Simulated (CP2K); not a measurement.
## AlCo: 6 runs along one coordinate

System: AlCo (2 atoms in the cell).
Method: Kohn-Sham DFT of a periodic cell, PBEsol with D3(BJ), GTH-PBE with UZH-TZVP basis, spin-polarised (CP2K 2026.2).

The 6 runs differ only in the geometry, by an even scaling of the cell at fixed fractional positions. The structure derives from a Materials Project entry.

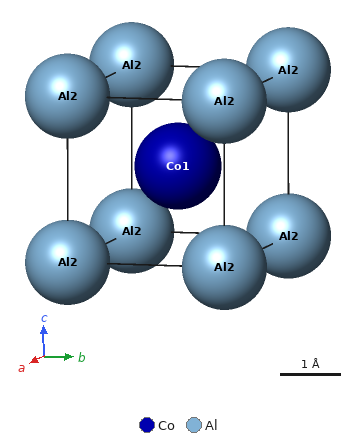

Figure 1. The structure of run 4 (spheres-only view of the cell of the calculation, seen slightly off an axis; atoms are numbered from 1 in the order of the input).

**Input of run 4**
```
&GLOBAL
  PROJECT alco_eos
  RUN_TYPE ENERGY_FORCE
  PRINT_LEVEL LOW
&END GLOBAL
&FORCE_EVAL
  METHOD QS
  STRESS_TENSOR ANALYTICAL
  &DFT
    BASIS_SET_FILE_NAME BASIS_MOLOPT_UZH
    POTENTIAL_FILE_NAME POTENTIAL_UZH
    UKS T
    MULTIPLICITY 3
    WFN_RESTART_FILE_NAME previous-RESTART.kp
    &MGRID
      CUTOFF 850
      REL_CUTOFF 60
      NGRIDS 4
    &END MGRID
    &QS
      METHOD GPW
      EPS_DEFAULT 1.0E-10
    &END QS
    &KPOINTS
      SCHEME MONKHORST-PACK 9 9 9
      GAMMA_CENTERED T
      SYMMETRY T
      SYMMETRY_BACKEND SPGLIB
    &END KPOINTS
    &SCF
      SCF_GUESS RESTART
      EPS_SCF 1.0E-6
      MAX_SCF 150
      ADDED_MOS 13 15
      CHOLESKY OFF
      EPS_EIGVAL 1.0E-7
      &DIAGONALIZATION ON
        ALGORITHM STANDARD
      &END DIAGONALIZATION
      &MIXING ON
        METHOD BROYDEN_MIXING
        ALPHA 0.2
        BETA 1.5
        NBUFFER 10
      &END MIXING
      &SMEAR ON
        METHOD FERMI_DIRAC
        ELECTRONIC_TEMPERATURE [K] 232.090
      &END SMEAR
    &END SCF
    &XC
      &XC_FUNCTIONAL
        &GGA_X_PBE_SOL
        &END GGA_X_PBE_SOL
        &GGA_C_PBE_SOL
        &END GGA_C_PBE_SOL
      &END XC_FUNCTIONAL
      &VDW_POTENTIAL
        POTENTIAL_TYPE PAIR_POTENTIAL
        &PAIR_POTENTIAL
          TYPE DFTD3(BJ)
          REFERENCE_FUNCTIONAL PBEsol
          PARAMETER_FILE_NAME dftd3.dat
          R_CUTOFF 20
        &END PAIR_POTENTIAL
      &END VDW_POTENTIAL
    &END XC
    &PRINT
      &KPOINTS ON
      &END KPOINTS
      &MULLIKEN ON
      &END MULLIKEN
      &MO ON
        ENERGIES T
        OCCUPATION_NUMBERS T
        &EACH
          QS_SCF 0
        &END EACH
        ADD_LAST NUMERIC
      &END MO
    &END PRINT
  &END DFT
  &SUBSYS
    &CELL
      A 2.8426097314 0.0000000000 0.0000000000
      B -0.0141478906 2.8324971090 0.0000000000
      C 0.0080079201 0.1293266947 2.8391285457
      PERIODIC XYZ
    &END CELL
    &COORD
      SCALED
      Co  0.5000000000 0.5000000000 0.5000000000
      Al  0.0000000000 0.0000000000 0.0000000000
    &END COORD
    &KIND Co
      BASIS_SET TZVP-MOLOPT-PBE-GTH-q17
      POTENTIAL GTH-PBE-q17
      MAGNETIZATION 2.0
    &END KIND
    &KIND Al
      BASIS_SET TZVP-MOLOPT-PBE-GTH-q3
      POTENTIAL GTH-PBE-q3
    &END KIND
    &PRINT
      &ATOMIC_COORDINATES ON
      &END ATOMIC_COORDINATES
      &CELL ON
      &END CELL
    &END PRINT
  &END SUBSYS
  &PRINT
    &FORCES ON
    &END FORCES
    &STRESS_TENSOR ON
    &END STRESS_TENSOR
  &END PRINT
&END FORCE_EVAL
```

Command:
```bash
OMP_NUM_THREADS=1 cp2k.psmp -i alco_eos.inp -o alco_eos.out
```

Lattice vectors (Å) and fractional positions of run 4:
```
   2.842610    0.000000    0.000000
  -0.014148    2.832497    0.000000
   0.008008    0.129327    2.839129
Co  0.500000  0.500000  0.500000
Al  0.000000  0.000000  0.000000
```

Run 2 differs from it as follows:
```diff
-      A 2.8426097314 0.0000000000 0.0000000000
-      B -0.0141478906 2.8324971090 0.0000000000
-      C 0.0080079201 0.1293266947 2.8391285457
+      A 2.7857422152 0.0000000000 0.0000000000
+      B -0.0138648566 2.7758318998 0.0000000000
+      C 0.0078477185 0.1267394637 2.7823306720
```

**Results, with one run withheld**

```tsv
run	volume per atom (Å³)	free energy per atom, from the lowest run given (meV)	pressure (GPa)
1	10.533	14.52	10.04
2	10.758	?	?
3	10.982	0.00	0.68
4	11.430	9.09	−6.90
5	11.654	21.05	−10.14
6	11.878	37.31	−13.05
```

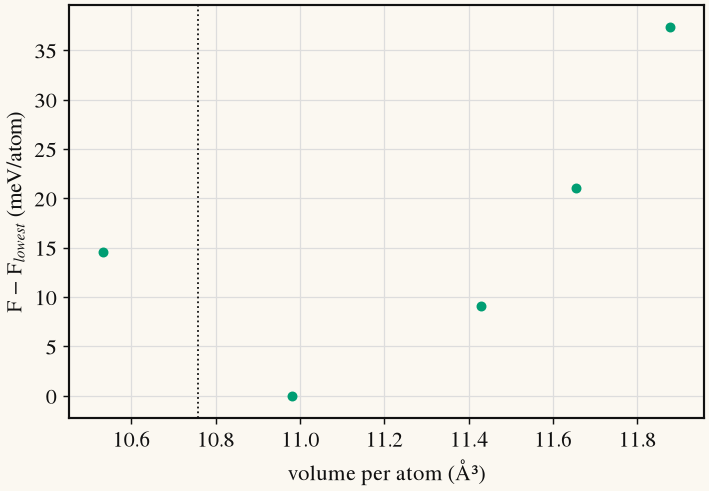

Figure 2. Free energy per atom of the runs given; the dotted line marks run 2.

What should run 2 give?

A cubic polynomial in V^(−2/3) (the Birch–Murnaghan form), fitted to the 5 runs given, misses them by under 0.01 meV per atom. With x = V^(−2/3) − 0.19884 Å⁻², it reads F = 3.6692 − 2398.5 x + 3.8378e+05 x² + 1.1679e+05 x³ (meV per atom). At run 2 it gives 3.97 meV per atom, and the run itself gives 3.99. The slope of the fit gives a pressure −dF/dV of 5.09 GPa there, and the run prints 5.11 GPa. The fit has its minimum at 11.018 Å³ per atom, where V d²F/dV² gives 203 GPa. Cell shape and fractional positions are held, so this is the stiffness under even scaling; the relaxed bulk modulus wasn't computed.

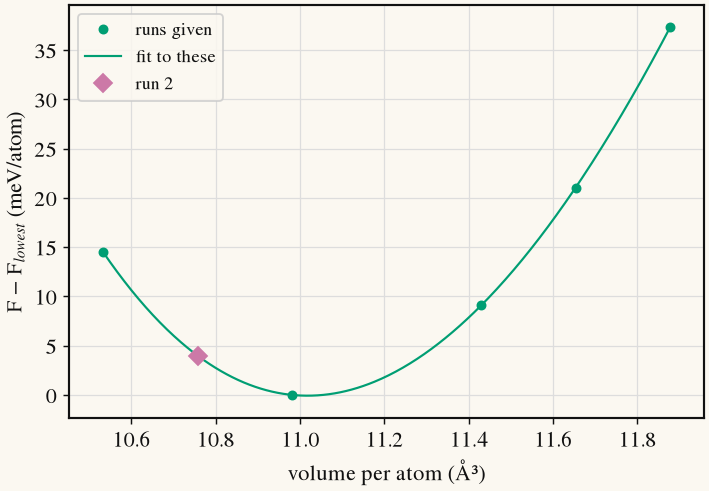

Figure 3. The fit and the withheld run.

**Some lines of the output (run 2)**
```
[...]
 CELL| Volume [angstrom^3]:                                            21.515073
 CELL_REF| Volume [angstrom^3]:                                        21.515073
                        Smear method:                                FERMI_DIRAC
  Step     Update method      Time    Convergence         Total energy    Change
  Fermi energy:                                                 0.46124028873095
  Total energy:                                              -147.32906084133054
  Total energy (extrapolated to T->0):                       -147.32905046185303
 MO| E(Fermi):            0.461240 a.u.         12.550987 eV
 MO| Band gap:            0.002397 a.u.          0.065233 eV
 MO| Band gap:            0.000809 a.u.          0.022014 eV
 MO| Band gap:            0.000616 a.u.          0.016762 eV
```

Run times: 6 timed runs behind this (PBEsol+D3(BJ) single point; inputs of 2 atoms) took 3.3 to 6.5 min of wall time each (median 4.2 min), on one thread of Intel Xeon at 2.7 GHz. The hosts were shared, so the times are rough.
